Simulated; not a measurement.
# From PbO2 to HfO2

System: PbO2 (6 atoms in the cell).
Method of the first run: DFT r2SCAN, scalar-relativistic, plane waves, PAW, no spin polarisation.
System of the second run: HfO2 (6 atoms in the cell).

On the first run: The structure was made by swapping elements on the sites of another compound; it need not be a known phase. On the second run: The structure was made by swapping elements on the sites of another compound; it need not be a known phase. It belongs to a series of runs on one base structure; here: Zr -> Hf on all its sites. Text and figures count atoms from 1; the logs count them from 0 in places.

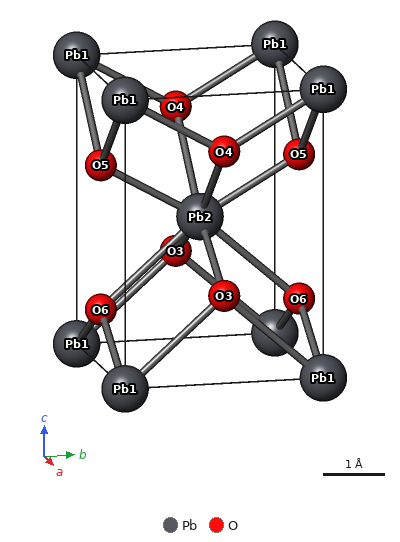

**Figure 1.** The structure as given in the input (ball-and-stick view of the cell of the calculation, seen slightly off an axis; atoms are numbered from 1 in the order of the input). An atom can appear more than once, as a periodic image.

Input, the first run:
```yaml
crystal:
  lattice:
    - [3.3809180342, 0.0, 0.0]
    - [0.0, 3.3809180342, 0.0]
    - [0.0, 0.0, 4.9079714714]
  atoms:
    - { symbol: Pb, position: [0.0, 0.0, 0.0] }
    - { symbol: Pb, position: [0.5, 0.5, 0.5] }
    - { symbol: O, position: [0.0, 0.5, 0.3032141976] }
    - { symbol: O, position: [0.0, 0.5, 0.8032141976] }
    - { symbol: O, position: [0.5, 0.0, 0.6967858024] }
    - { symbol: O, position: [0.5, 0.0, 0.1967858024] }
basis:
  ecutwfc: 500
kpoints:
  mp_grid: { grid: [6, 6, 4] }
hamiltonian:
  xc: r2scan
scf:
  occupations: { method: gaussian, width: 0.1 }
output:
  forces: true
  stress: true
  eigenvalues: true
```

Command:
```bash
dft run input.yaml --threads 1 --pin off --max-ram 2560MiB --backend cpu --events-out ev --progress --plain --runs-dir out
```

Hardware: 1 thread of Intel Xeon @ 2.50GHz (Skylake/Cascade Lake), 189 GiB of memory available, shared host.

Output, shortened to warnings, some set-up lines, iterations and results (the first run):
```
Basis set: ecut = 500 eV, 1433 PW (Γ), exchange–correlation on 100×100×144 points (64 copies of the dense FFT grid, shifted against one another)
Symmetry: 16 space group operations
k-points: 30 of 144
Initial density: superposition of atomic densities (neutral atoms: chi_scale 0, normalization atom), corrected by the library's trained network
[...]
SCF iter   1: F=—  HF=-26105.582175 eV  |F-HF|=—  |Δ(HF+E_count)|=         —  Δρ=1.37e-2  dr2=6.61e-2  dr2_τ=5.56e-1  ethr=1.77e-3  ⟨swp⟩=8.1  Hψ=5265  notcnv=0
SCF iter   2: F=—  HF=-26105.811664 eV  |F-HF|=—  |Δ(HF+E_count)|=   2.29e-1  Δρ=8.82e-3  dr2=2.40e-2  dr2_τ=1.06e-3  ethr=1.27e-4  ⟨swp⟩=2.8  Hψ=2263  notcnv=0  defer=60
SCF iter   3: F=—  HF=-26105.810216 eV  |F-HF|=—  |Δ(HF+E_count)|=   1.45e-3  Δρ=1.90e-3  dr2=1.42e-3  dr2_τ=1.09e-4  ethr=4.62e-5  ⟨swp⟩=3.7  Hψ=2125  notcnv=0
SCF iter   4: F=—  HF=-26105.810147 eV  |F-HF|=—  |Δ(HF+E_count)|=   6.90e-5  Δρ=7.42e-4  dr2=2.82e-4  dr2_τ=3.92e-5  ethr=2.74e-6  ⟨swp⟩=3.0  Hψ=1918  notcnv=0
SCF iter   5: F=—  HF=-26105.810082 eV  |F-HF|=—  |Δ(HF+E_count)|=   6.51e-5  Δρ=2.56e-4  dr2=3.65e-5  dr2_τ=5.57e-7  ethr=5.43e-7  ⟨swp⟩=3.3  Hψ=1892  notcnv=0
SCF iter   6: F=—  HF=-26105.810079 eV  |F-HF|=—  |Δ(HF+E_count)|=   3.69e-6  Δρ=8.69e-5  dr2=3.87e-6  dr2_τ=8.86e-8  ethr=7.02e-8  ⟨swp⟩=2.8  Hψ=1906  notcnv=0
SCF iter   7: F=-26105.810078 eV  HF=-26105.810078 eV  |F-HF|=9.42e-10  |Δ(HF+E_count)|=   9.27e-7  Δρ=4.66e-6  dr2=7.47e-9  dr2_τ=7.82e-10  ethr=1.92e-10  ⟨swp⟩=9.1  Hψ=6770 …
SCF 1 converged in 7 iterations: F = -26105.810078 eV  dr2 = 7.47e-9
SCF converged after 7 iterations
Free energy (F): -26105.810078 eV
Harris-Foulkes:  -26105.810078 eV  (|F-HF|=9.42e-10)
Internal energy: -26105.810078 eV  (E = F + TS)
E sigma→0 (E₀):  -26105.810078 eV
Fermi energy:    16.435617 eV
--- Per-component energies (eV) ---
  E_band       = 246.685776
  E_kinetic    = 1343.834132
  E_local      = -2390.117559  (includes V_loc(G=0)·N_el)
  E_nonlocal   = 916.422730
  E_hartree    = 972.897056
  E_xc         = -709.482170
  E_vxc        = -710.998614  (∫ρ·V_xc dr)
  E_paw        = -21553.658741  (= ΣΔE_a)
  E_vpaw       = -903.987876  (= ΣTr[D̂ρ^β])
  E_aug_tail   = 0.004486  (compensation charges beyond the density's cutoff)
  E_vtau       = 45.736870  (kinetic-family band-sum trace: ∫τ·v_τ [+ j·A + Jᵃ·Aᵃ] dr)
  E_ewald      = -4687.513253
  E_core_change = 1.803241  (= ΣΔE_core)
  E_smearing   = -0.000000  (= −TS)
  E_closure    = -0.000000  (closes the sum)
  Σ components = -26105.810078   (vs F -26105.810078, Δ=0.00e0)
--- Forces (eV/Å), atoms counted from 1 ---
  atom   1  Pb     0.00000000     0.00000000     0.00000000
  atom   2  Pb     0.00000000     0.00000000    -0.00000000
  atom   3  O      0.00000000     0.00000000    -1.56699509
  atom   4  O      0.00000000     0.00000000    -1.56699509
  atom   5  O      0.00000000     0.00000000     1.56699509
  atom   6  O     -0.00000000     0.00000000     1.56699509
  max |Σ_I F_I| component: 2.22e-16 eV/Å
--- Stress (GPa, compression-positive) ---
      111.801709       0.000000       0.000000
        0.000000     111.801709       0.000000
        0.000000       0.000000     105.692971
  P = ⅓ Tr σ = 109.7655 GPa (1097.655 kbar)
```

For the second run the input was changed thus:
```diff
-    - [3.3809180342, 0.0, 0.0]
-    - [0.0, 3.3809180342, 0.0]
-    - [0.0, 0.0, 4.9079714714]
+    - [3.6013519683, 0.0, 0.0]
+    - [0.0, 3.6013519683, 0.0]
+    - [0.0, 0.0, 5.2279684216]
-    - { symbol: Pb, position: [0.0, 0.0, 0.0] }
-    - { symbol: Pb, position: [0.5, 0.5, 0.5] }
+    - { symbol: Hf, position: [0.0, 0.0, 0.0] }
+    - { symbol: Hf, position: [0.5, 0.5, 0.5] }
```

What does this change do to the results?

The total energies belong to different systems, so their difference says nothing on which is more stable or more accurate. The gap on the mesh goes from 1.81 to 5.18 eV. The pressure goes from 109.77 to −4.87 GPa. The largest force goes from 1.567 to 0.111 eV/Å. The volume per atom goes from 9.35 to 11.30 Å³. The number of SCF iterations is the same. The plane waves at Γ go from 1433 to 1739.

Output, shortened to warnings, some set-up lines, iterations and results (the second run):
```
Basis set: ecut = 500 eV, 1739 PW (Γ), exchange–correlation on 108×108×160 points (64 copies of the dense FFT grid, shifted against one another)
Symmetry: 16 space group operations
k-points: 30 of 144
Initial density: superposition of atomic densities (neutral atoms: chi_scale 0, normalization atom), corrected by the library's trained network
[...]
SCF iter   1: F=—  HF=-33752.454841 eV  |F-HF|=—  |Δ(HF+E_count)|=         —  Δρ=1.06e-2  dr2=6.34e-2  dr2_τ=4.19e-1  ethr=1.77e-3  ⟨swp⟩=5.1  Hψ=4460  notcnv=0
SCF iter   2: F=—  HF=-33752.560348 eV  |F-HF|=—  |Δ(HF+E_count)|=   1.06e-1  Δρ=5.59e-3  dr2=1.60e-2  dr2_τ=2.47e-3  ethr=8.35e-5  ⟨swp⟩=2.0  Hψ=2890  notcnv=0  defer=110
SCF iter   3: F=—  HF=-33752.559651 eV  |F-HF|=—  |Δ(HF+E_count)|=   6.97e-4  Δρ=3.37e-3  dr2=3.13e-3  dr2_τ=7.62e-4  ethr=2.10e-5  ⟨swp⟩=2.0  Hψ=2018  notcnv=0  defer=50
SCF iter   4: F=—  HF=-33752.559934 eV  |F-HF|=—  |Δ(HF+E_count)|=   2.83e-4  Δρ=9.04e-4  dr2=3.71e-4  dr2_τ=6.68e-5  ethr=4.11e-6  ⟨swp⟩=2.0  Hψ=1690  notcnv=0  defer=50
SCF iter   5: F=—  HF=-33752.559958 eV  |F-HF|=—  |Δ(HF+E_count)|=   2.40e-5  Δρ=1.68e-4  dr2=8.45e-6  dr2_τ=1.94e-6  ethr=4.88e-7  ⟨swp⟩=2.0  Hψ=2344  notcnv=0  defer=50
SCF iter   6: F=—  HF=-33752.559973 eV  |F-HF|=—  |Δ(HF+E_count)|=   1.47e-5  Δρ=1.89e-5  dr2=1.77e-7  dr2_τ=5.83e-8  ethr=1.11e-8  ⟨swp⟩=2.0  Hψ=2410  notcnv=0  defer=50
SCF iter   7: F=-33752.559973 eV  HF=-33752.559973 eV  |F-HF|=4.07e-10  |Δ(HF+E_count)|=   5.59e-8  Δρ=6.66e-6  dr2=3.14e-8  dr2_τ=2.32e-9  ethr=1.32e-10  ⟨swp⟩=8.3  Hψ=5601  …
SCF 1 converged in 7 iterations: F = -33752.559973 eV  dr2 = 3.14e-8
SCF converged after 7 iterations
Free energy (F): -33752.559973 eV
Harris-Foulkes:  -33752.559973 eV  (|F-HF|=4.07e-10)
Internal energy: -33752.559973 eV  (E = F + TS)
E sigma→0 (E₀):  -33752.559973 eV
Fermi energy:    16.739356 eV
--- Per-component energies (eV) ---
  E_band       = -13.950406
  E_kinetic    = 1546.541451
  E_local      = -11787.869767  (includes V_loc(G=0)·N_el)
  E_nonlocal   = -2305.293400
  E_hartree    = 5392.717500
  E_xc         = -861.137159
  E_vxc        = -1009.472576  (∫ρ·V_xc dr)
  E_paw        = -14542.152512  (= ΣΔE_a)
  E_vpaw       = 2701.374538  (= ΣTr[D̂ρ^β])
  E_aug_tail   = 0.004083  (compensation charges beyond the density's cutoff)
  E_vtau       = 55.334679  (kinetic-family band-sum trace: ∫τ·v_τ [+ j·A + Jᵃ·Aᵃ] dr)
  E_ewald      = -11195.885449
  E_core_change = 0.515280  (= ΣΔE_core)
  E_smearing   = -0.000000  (= −TS)
  E_closure    = -0.000000  (closes the sum)
  Σ components = -33752.559973   (vs F -33752.559973, Δ=0.00e0)
--- Forces (eV/Å), atoms counted from 1 ---
  atom   1  Hf     0.00000000     0.00000000     0.00000000
  atom   2  Hf     0.00000000     0.00000000    -0.00000000
  atom   3  O      0.00000000     0.00000000     0.11069293
  atom   4  O      0.00000000     0.00000000     0.11069293
  atom   5  O      0.00000000     0.00000000    -0.11069293
  atom   6  O      0.00000000     0.00000000    -0.11069293
  max |Σ_I F_I| component: 4.16e-17 eV/Å
--- Stress (GPa, compression-positive) ---
       -5.245411       0.000000       0.000000
        0.000000      -5.245411       0.000000
        0.000000       0.000000      -4.108353
  P = ⅓ Tr σ = -4.8664 GPa (-48.664 kbar)
```

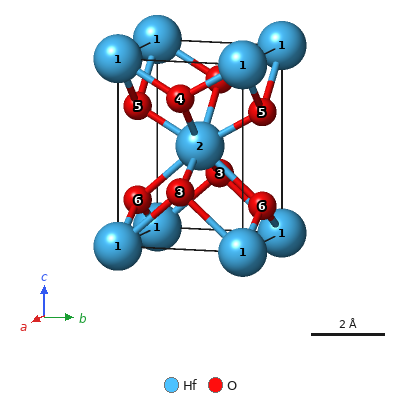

**Figure 2.** The input structure of the second run (ball-and-stick view of the cell of the calculation, seen slightly off an axis; atoms are numbered from 1 in the order of the input). An atom can appear more than once, as a periodic image.

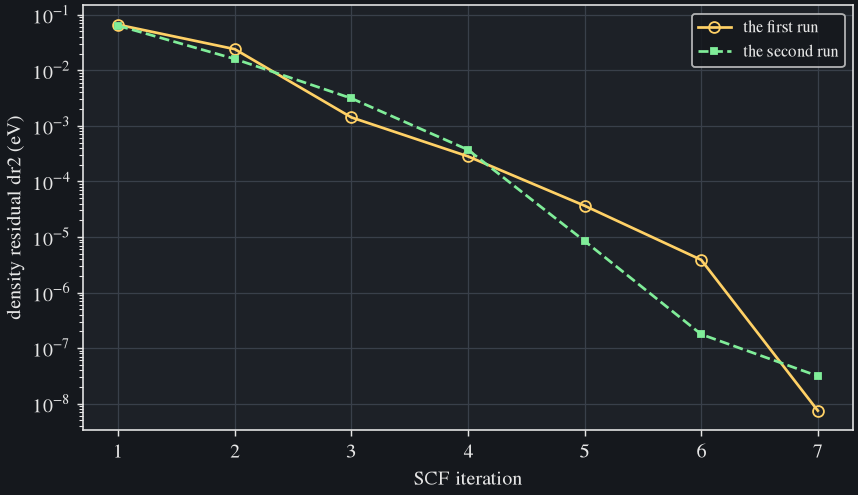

**Figure 3.** Convergence of the two runs: density residual dr2 against the SCF iteration. The first run takes 7 iterations in all, and the second run takes 7.

The two runs side by side:

```tsv
quantity	the first run	the second run
outcome	converged	converged
free energy per atom (eV)	−4350.9683	−5625.4267
gap on the mesh (eV)	1.81	5.18
pressure (GPa)	109.77	−4.87
volume per atom (Å³)	9.35	11.30
largest force (eV/Å)	1.567	0.111
SCF iterations	7	7
irreducible k-points	30	30
plane waves at Γ	1433	1739
wall time (shared host)	16 s	19 s
```

For the first run: Spin–orbit coupling is left out, which matters for Pb. The cell is under a pressure of 110 GPa at this level, so it is not at its volume of zero pressure. For the second run: Spin–orbit coupling is left out, which matters for Hf.
